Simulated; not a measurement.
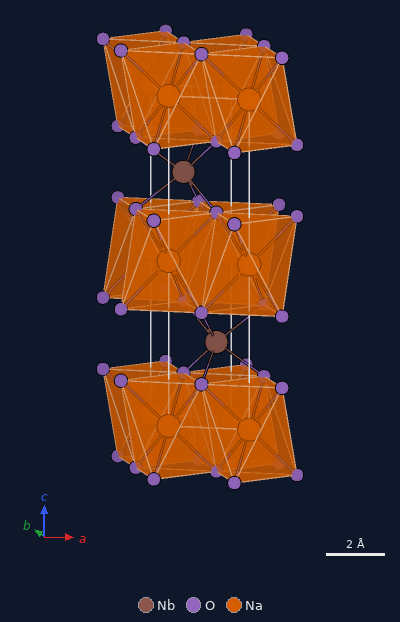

**Figure 1.** The structure (polyhedral view of the cell of the calculation, seen slightly off an axis; polyhedra are completed across the faces of the cell).

Run report: NaNbO2, single-point calculation

- system: NaNbO2 (P6₃/mmc, 8 atoms in the cell)
- method: DFT, PBE, PAW, plane waves, scalar-relativistic, spin-polarised

The structure derives from an entry of the Crystallography Open Database. It belongs to a series of runs on one base structure; here: as the lowest typed start, symmetry off, plain SCF. Figures and captions count atoms from 1; the log counts them from 0 in places.

**Log**
```
Engine: dft, aarch64-unknown-linux-gnu
Pseudopotentials: kind: paw
Pseudopotential: Nb, paw, valence charge 13, recommended cutoff 420 eV (normal), Nb.paw
Pseudopotential: O, paw, valence charge 6, recommended cutoff 420 eV (normal), O.paw
Pseudopotential: Na, paw, valence charge 9, recommended cutoff 420 eV (normal), Na.paw
Functional definition: PBE
  parameter kappa = 0.804
  parameter beta = 0.06672455060314922
  exchange = pbe_x(kappa = kappa, mu = beta*pi^2/3)
  correlation = pbe_c(beta = beta)
Crystal: 8 atoms, lattice volume = 88.077 Å³
Basis set: ecut = 420 eV, 1683 PW (Γ), exchange–correlation on 40×40×160 points (8 copies of the dense FFT grid, shifted against one another)
Bands: 43, of which v1, the nominal top of the filled ones, is band 34 counted from 1 (33 counted from 0)
Symmetry: 1 space group operations
k-points: 68 of 128 (time reversal used)
Non-local potential: Nb, projectors of the file, l = 0: 3, l = 1: 2, l = 2: 2, l = 3: 1
Non-local potential: O, projectors of the file, l = 0: 2, l = 1: 2, l = 2: 1
Non-local potential: Na, projectors of the file, l = 0: 3, l = 1: 2, l = 2: 1
PAW form: soft (Blöchl's): semilocal exchange-correlation on the pseudo side does not see the compensation charge
PAW one-centre angular grid: Nb, 590 points (default); XC on 64 Gauss nodes
PAW one-centre angular grid: O, 110 points (default); XC on 64 Gauss nodes
PAW one-centre angular grid: Na, 110 points (default); XC on 64 Gauss nodes
Initial density: superposition of atomic densities (chi_scale 0.1, normalization cell, long waves kept (reshape's long-wave potential 0.13 eV rms))
Starting moments: Σ|m| = 0.2 μB on 2 of 8 sites
Initial wavefunctions: pseudopotential atomic-orbital guess
Functional: x = pbe(κ = 0.804, μ = 0.2195149727645171), c = pbe(β = 0.06672455060314922)
SCF iter   1: F=—  HF=-14355.714735 eV  |F-HF|=—  |Δ(HF+E_count)|=         —  Δρ=3.61e-2 (↑3.61e-2 ↓3.54e-2)  dr2=3.08e0  dr2_m=7.27e-3  M=0.000 μB ∫|m|=0.029 μB  β_m=0.30  ethr=3.10e-3  ⟨swp⟩=6.0  Hψ=23985  notcnv=0
preconditioner: auto → Resta (q_TF=auto, 2.613 Å⁻¹)  ε∞=5.0  [insulator: Δε(μ)=0.573 eV  Ē_g=11.868 eV  σ=0.020 eV  W_gap=1.00  n_scr=26 (ndim 8)  ℏωp=23.7 eV  f_vac=0.000  D(μ)=0.00/eV (n_scr^D=0)  ε∞_Penn≈5.0]
spin=Collinear: Resta preconditioning applied to the charge; magnetization (m = ρ↑ − ρ↓) channel mixes plain (no charge-response kernel on spin).
SCF iter   2: F=—  HF=-14355.211052 eV  |F-HF|=—  |Δ(HF+E_count)|=   5.04e-1  Δρ=2.46e-2 (↑2.46e-2 ↓2.42e-2)  dr2=1.48e0  dr2_m=3.71e-3  M=0.000 μB ∫|m|=0.023 μB  β_m=0.30  ethr=3.10e-3  ⟨swp⟩=2.0  Hψ=8933  notcnv=0  defer=171
SCF iter   3: F=—  HF=-14354.930505 eV  |F-HF|=—  |Δ(HF+E_count)|=   2.81e-1  Δρ=7.33e-3 (↑6.80e-3 ↓7.33e-3)  dr2=7.59e-2  dr2_m=1.88e-3  M=0.000 μB ∫|m|=0.019 μB  β_m=0.30  ethr=2.18e-3  ⟨swp⟩=3.0  Hψ=11365  notcnv=0  defer=275
SCF iter   4: F=—  HF=-14354.916885 eV  |F-HF|=—  |Δ(HF+E_count)|=   1.36e-2  Δρ=2.48e-3 (↑2.00e-3 ↓2.48e-3)  dr2=1.27e-2  dr2_m=9.69e-4  M=0.000 μB ∫|m|=0.015 μB  β_m=0.30  ethr=1.12e-4  ⟨swp⟩=2.1  Hψ=12201  notcnv=0  defer=260
SCF iter   5: F=—  HF=-14354.921702 eV  |F-HF|=—  |Δ(HF+E_count)|=   4.82e-3  Δρ=1.48e-3 (↑1.37e-3 ↓1.48e-3)  dr2=3.89e-3  dr2_m=5.04e-4  M=0.000 μB ∫|m|=0.011 μB  β_m=0.30  ethr=1.86e-5  ⟨swp⟩=2.0  Hψ=10874  notcnv=0  defer=260
SCF iter   6: F=—  HF=-14354.922820 eV  |F-HF|=—  |Δ(HF+E_count)|=   1.12e-3  Δρ=7.67e-4 (↑7.67e-4 ↓5.44e-4)  dr2=2.50e-4  dr2_m=2.64e-4  M=0.000 μB ∫|m|=0.009 μB  β_m=0.30  ethr=5.72e-6  ⟨swp⟩=2.0  Hψ=10866  notcnv=0  defer=260
SCF iter   7: F=—  HF=-14354.923044 eV  |F-HF|=—  |Δ(HF+E_count)|=   2.24e-4  Δρ=5.24e-4 (↑5.24e-4 ↓3.91e-4)  dr2=9.79e-5  dr2_m=1.39e-4  M=0.000 μB ∫|m|=0.007 μB  β_m=0.30  ethr=3.67e-7  ⟨swp⟩=2.1  Hψ=7020  notcnv=0  defer=260
Mixer restart at iter 7: flushing history
spin-set hold released at iteration 7 (site moments contracting): the magnetisation degrees of freedom join the quasi-Newton model from the next iteration; the mixer history was flushed
SCF iter   8: F=—  HF=-14354.923109 eV  |F-HF|=—  |Δ(HF+E_count)|=   6.48e-5  Δρ=3.74e-4 (↑3.74e-4 ↓2.96e-4)  dr2=5.90e-5  dr2_m=7.39e-5  M=0.000 μB ∫|m|=0.005 μB  β_m=0.65  ethr=1.44e-7  ⟨swp⟩=1.4  Hψ=5693  notcnv=0  defer=260
SCF iter   9: F=—  HF=-14354.923248 eV  |F-HF|=—  |Δ(HF+E_count)|=   1.39e-4  Δρ=4.24e-5 (↑4.24e-5 ↓3.67e-5)  dr2=5.30e-6  dr2_m=6.24e-7  M=0.000 μB ∫|m|=0.001 μB  β_m=0.82  ethr=8.68e-8  ⟨swp⟩=2.2  Hψ=9465  notcnv=0  defer=260
SCF iter  10: F=—  HF=-14354.923253 eV  |F-HF|=—  |Δ(HF+E_count)|=   5.12e-6  Δρ=1.49e-5 (↑1.12e-5 ↓1.49e-5)  dr2=7.31e-7  dr2_m=2.24e-8  M=0.000 μB ∫|m|=0.000 μB  β_m=0.90  ethr=7.80e-9  ⟨swp⟩=2.0  Hψ=8114  notcnv=0  defer=260
SCF iter  11: F=—  HF=-14354.923253 eV  |F-HF|=—  |Δ(HF+E_count)|=   3.36e-7  Δρ=1.24e-5 (↑1.14e-5 ↓1.24e-5)  dr2=4.45e-7  dr2_m=6.90e-10  M=0.000 μB ∫|m|=0.000 μB  β_m=0.72  ethr=1.08e-9  ⟨swp⟩=2.0  Hψ=7970  notcnv=0  defer=260
iter 12 did not close the SCF: its close was put off for a magnetic moment that had not settled (scf_convergence_deferred on its scf_iter line)
SCF iter  12: F=-14354.923253 eV  HF=-14354.923253 eV  |F-HF|=2.86e-9  |Δ(HF+E_count)|=   8.73e-8  Δρ=2.38e-6 (↑2.38e-6 ↓1.66e-6)  dr2=8.91e-9  dr2_m=1.77e-9  M=0.000 μB ∫|m|=0.000 μB  β_m=0.86  ethr=1.47e-10  ⟨swp⟩=2.1  Hψ=18867  notcnv=0
SCF iter  13: F=-14354.923253 eV  HF=-14354.923253 eV  |F-HF|=1.07e-10  |Δ(HF+E_count)|=   4.88e-9  Δρ=4.01e-7 (↑4.01e-7 ↓3.62e-7)  dr2=3.39e-10  dr2_m=3.50e-11  M=0.000 μB ∫|m|=0.000 μB  ethr=1.31e-11  ⟨swp⟩=1.0  Hψ=14719  notcnv=0
WARN: the starting moments were not kept: the SCF closed with an absolute magnetisation of 8.5e-6 μB, where they sum to 0.2 μB in size (2 sites). That is at most 0.1 of that sum. Measured as dr2_m measures the in/out step, that magnetisation stands 9.7e-12 eV from none, at or under the dr2_threshold of 1.0e-7 eV: it is no larger than a step whose dr2_m would equal this threshold. The system may hold no moment; this SCF shows only that its start led to no more than that. To try another start: raise the starting moments (crystal.atoms[].spin, magnetization.per_species, magnetization.initial_magnetization, or on a non-collinear deck that types none of these the spinor_matrix: blocks that start its atoms; where the total moment is fixed, keep their sum and leave initial_magnetization as it is; typed ones take the place of any that the run laid by itself, positive ones on a crystal's lanthanoids without a Hubbard term where scf.initial_density.shell_occupations: [] is typed) or, if the notice of its spin-set hold's release reads "site moments contracting" or "site moments show no strong build", lengthen the hold (scf.mixing.spin_hold: { on: { confirm: 4 } }). Each may lead to a state that holds a moment. A second SCF, from the converged charge density, with the starting moments and any scf.initial_density.shell_occupations laid on it anew, would have followed, and was not run: the deck does not ask for one (magnetization.retry_lost_moments is false, the default). To let it run, set magnetization.retry_lost_moments: true and run the deck again, where that key's refused combinations let it; where memory then withholds it, that run's warning says so.
SCF 1 converged in 13 iterations: F = -14354.923253 eV  dr2 = 3.39e-10
  greatest PAW one-centre occupation: 0.999 electrons in one spin orbital (limit 2), on the Na atom at site 6 (counted from 0), in its partial waves of l = 0
```

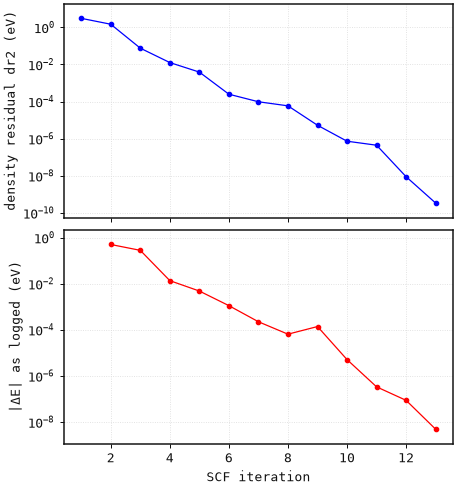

**Figure 2.** Convergence of the self-consistent field: density residual dr2 and size of the energy change against the SCF iteration. The residual falls at every step.

```
SCF converged after 13 iterations
Magnetization: 0.0000 μB (34.0000 up, 34.0000 down)
Absolute magnetization: 0.0000 μB (∫|ρ↑−ρ↓|, with the PAW one-centre terms)
Spin contamination: 0.0000 ħ² per cell (⟨S²⟩ above its minimum at these occupations)
Per-site moments (μB) at R_I (Å): [(-5.270990054418937e-7, 0.8749276505811671), (-5.281039513467062e-7, 0.8749276505811667), (8.12150491691821e-7, 0.8749276505811671), (8.125493776815136e-7, 0.8749276505811673), (8.119598686291963e-7, 0.8749276505811671), (8.128334328887218e-7, 0.8749276505811667), (-2.7583364512395177e-8, 0.9794837231325872), (-2.75491995880451e-8, 0.9794837231325872)]
Free energy (F): -14354.923253 eV
Harris-Foulkes:  -14354.923253 eV  (|F-HF|=1.07e-10)
Internal energy: -14354.923253 eV  (E = F + TS)
E sigma→0 (E₀):  -14354.923253 eV
Fermi energy:    14.334059 eV
--- Per-component energies (eV) ---
  E_band       = -500.376549
  E_kinetic    = 1743.933937
  E_local      = -4930.773910  (includes V_loc(G=0)·N_el)
  E_nonlocal   = 658.466345
  E_hartree    = 1687.126625
  E_xc         = -730.247190
  E_vxc        = -910.982240  (∫ρ·V_xc dr)
  E_paw        = -7304.229992  (= ΣΔE_a)
  E_vpaw       = -435.283876  (= ΣTr[D̂ρ^β])
  E_aug_tail   = 0.010058  (compensation charges beyond the density's cutoff)
  E_ewald      = -5479.209128
  E_smearing   = -0.000000  (= −TS)
  E_closure    = 0.000000  (closes the sum)
  Σ components = -14354.923253   (vs F -14354.923253, Δ=0.00e0)
--- Forces (eV/Å), atoms counted from 1 ---
  atom   1  Nb    -0.00000054     0.00000030     0.00000020
  atom   2  Nb     0.00000054    -0.00000029    -0.00000007
  atom   3  O      0.00000028    -0.00000016    -1.20910209
  atom   4  O     -0.00000028     0.00000016    -1.20910199
  atom   5  O      0.00000028    -0.00000016     1.20910198
  atom   6  O     -0.00000028     0.00000016     1.20910207
  atom   7  Na    -0.00000000    -0.00000000    -0.00000006
  atom   8  Na    -0.00000001     0.00000000    -0.00000004
  max |Σ_I F_I| component: 1.08e-8 eV/Å
--- Stress (GPa, compression-positive) ---
        6.489485       0.000000       0.000000
        0.000000       6.489486       0.000000
        0.000000       0.000000       8.329165
  P = ⅓ Tr σ = 7.1027 GPa (71.027 kbar)
```

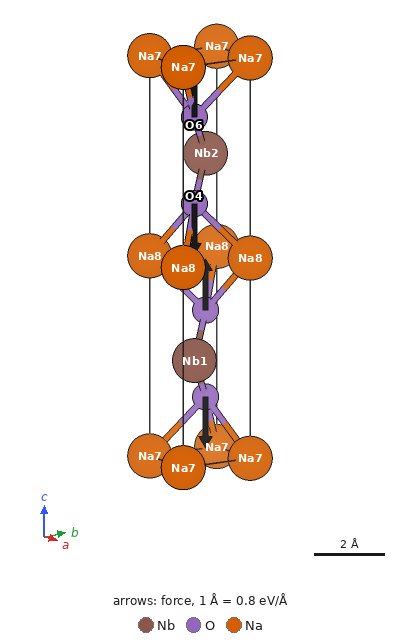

**Figure 3.** Forces on the atoms as black arrows (ball-and-stick view of the cell of the calculation, seen slightly off an axis; atoms are numbered from 1 in the order of the input). The largest act on all 4 O atoms (1.21 eV/Å). The geometry is not a stationary point of this energy.

The run was set up as follows.

**Input file**
```yaml
crystal:
  lattice:
    - [2.95500214, 0.0, 0.0]
    - [-1.47750107, 2.55910692, 0.0]
    - [0.0, 0.0, 11.647]
  atoms:
    - { symbol: Nb, position: [0.66666667, 0.33333333, 0.25], spin: 0.1 }
    - { symbol: Nb, position: [0.33333333, 0.66666667, 0.75], spin: 0.1 }
    - { symbol: O, position: [0.33333333, 0.66666667, 0.1418] }
    - { symbol: O, position: [0.66666667, 0.33333333, 0.6418] }
    - { symbol: O, position: [0.33333333, 0.66666667, 0.3582] }
    - { symbol: O, position: [0.66666667, 0.33333333, 0.8582] }
    - { symbol: Na, position: [0.0, 0.0, 0.0] }
    - { symbol: Na, position: [0.0, 0.0, 0.5] }
  symmetry: { detect: false, time_reversal: true }
magnetization:
  spin_polarized: true
hamiltonian:
  xc: pbe
  pseudopotentials: { kind: paw }
basis:
  ecutwfc: 420
kpoints:
  mp_grid: { grid: [8, 8, 2] }
scf:
  occupations: { method: fermi_dirac, width: 0.02 }
  lower_state_search: "off"
output:
  forces: true
  stress: true
```

**Summary**

| quantity | value |
| --- | --- |
| outcome | converged |
| space group (tolerance 0.01 Å) | P6₃/mmc (194) |
| electrons treated | 68 |
| free energy | −14354.9233 eV |
| Fermi energy | 14.334 eV |
| net moment of the cell | 0.00 μB |
| integrated absolute moment | 0.00 μB |
| pressure | 7.10 GPa |
| largest force (length of the vector) | 1.209 eV/Å |
| hardware | 2 threads of an Arm (aarch64) CPU, shared host |
| wall time | 26 s (CPU time 52 s) |
| peak memory | 0.57 GiB |

**Notes**

Warnings of the run: some starting moments were not kept. The cell is under a pressure of 7.1 GPa at this level, so it is not at its equilibrium volume.
